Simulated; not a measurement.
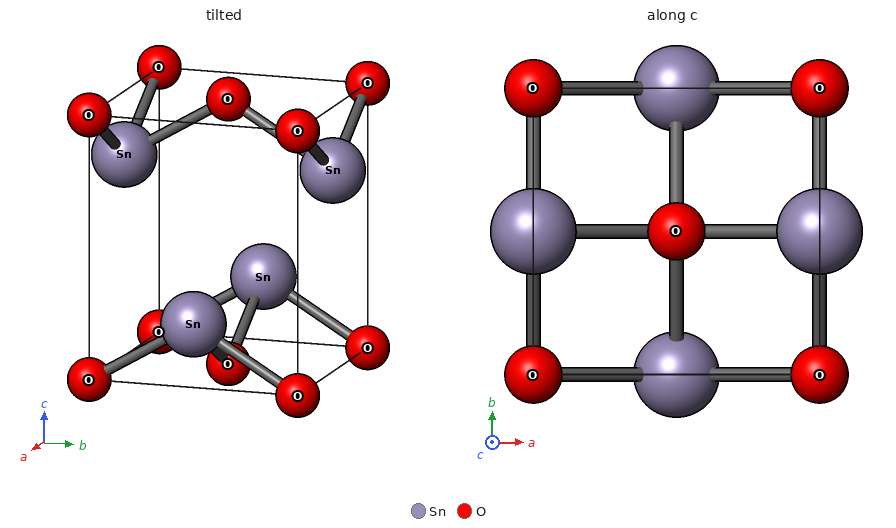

The crystal in a ball-and-stick representation, seen slightly off an axis and along the c axis. One conventional unit cell is framed, with atoms on its boundary repeated.

SnO, space group P4/nmm (No. 129), a = 3.831 Å, b = 3.831 Å, c = 4.735 Å, α = 90.00°, β = 90.00°, γ = 90.00°. Origin of the cell: a structure listed in the Materials Project. The cell was then strained or its atoms displaced on purpose. It went into a calculation with the program.

This one geometry was computed with an electronic-structure code (DFT, plane waves, PAW) at four levels of theory: HSE06, r2SCAN with spin-orbit coupling, r2SCAN and PBE.

> Which level gives the highest pressure at this volume, and what does that say about its equilibrium volume?

Highest: PBE (4.1 GPa), which points to the largest equilibrium volume. Lowest, with the smallest volume: HSE06 (-0.4 GPa), r2SCAN with spin-orbit coupling (-0.1 GPa) and r2SCAN (0.0 GPa). Levels within 0.5 GPa of each other can't be told apart.

> How does the band gap change with the level of theory?

PBE: a gap of 0.09 eV, indirect; r2SCAN with spin-orbit coupling: a gap of 0.22 eV, indirect; r2SCAN: a gap of 0.23 eV, indirect; HSE06: a gap of 0.47 eV, indirect.

> Collect the results in a table.

| level | cutoff (eV) | k-mesh of the run's cell | gap (eV) | pressure (GPa) |
| --- | --- | --- | --- | --- |
| HSE06 | 420 | 4×4×4 | 0.47 | -0.4 |
| r2SCAN with spin-orbit coupling | 500 | 6×6×6 | 0.22 | -0.1 |
| r2SCAN | 500 | 6×6×6 | 0.23 | 0.0 |
| PBE | 420 | 6×6×6 | 0.09 | 4.1 |

Gaps are taken on the k-mesh, the band path or extra points of each run.

Time and hardware: 4 timed runs behind this (inputs of 4 atoms) needed 2 to 29 s of wall time each, on 2 threads of AMD EPYC 7R13 (Zen 3), plus one NVIDIA H100 GPU for 2 of the runs. For example: PBE single point, 2 s on 2 threads; r2SCAN single point, 4.7 s on 2 threads; HSE06 single point, 29 s on one NVIDIA H100 GPU, with 2 threads. The times give a sense of scale, and aren't a controlled comparison. The hosts were shared, and the program was a development build.
